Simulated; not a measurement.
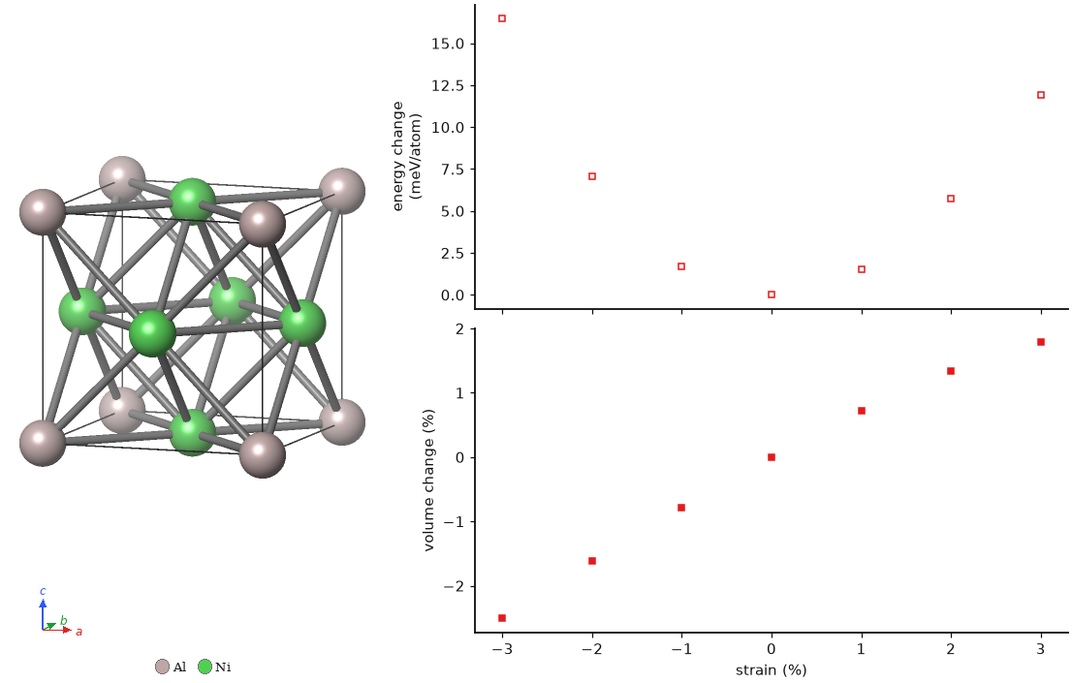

The figure shows the energy change and volume change against strain for AlNi₃, space group Pm-3m (No. 221). The cell is drawn beside the plot.

Cell as given: a = 3.519 Å, b = 3.519 Å, c = 3.519 Å, α = 90.00°, β = 90.00°, γ = 90.00°; 4 atoms.

Calculation: energy, stress and cell of a relaxed crystal along a series of strains, atoms and what the cell freedom names relaxed within the symmetry; plane waves with PAW datasets, Γ-centred k mesh; energies extrapolated to zero smearing. Level: PBEsol, collinear spin.

```tsv
setting	value
wave cutoff	420 eV
k mesh	14×14×14
occupations	Gaussian
smearing width	0.1 eV
strain kind	biaxial in the ab plane
cell freedom	length and tilt of c free
```

### Does the undistorted structure sit at the bottom of the curve?

Yes: the energy rises on both sides of the starting structure, which is therefore a minimum along this path.

### What does the volume change do across the range?

It rises from −2.51 % at strain −3 % to 1.79 % at 3 %.

Wall-clock times with 4 atoms in the input: PBEsol single point, 15 s on one thread of Intel Xeon 6975P-C (Granite Rapids); PBEsol cell relaxation (6 runs), 2.2 to 3.6 min each on one thread of Intel Xeon Platinum 8559C (Emerald Rapids). Each time covers all that its run computed. The hosts were shared, and the program was a development build.
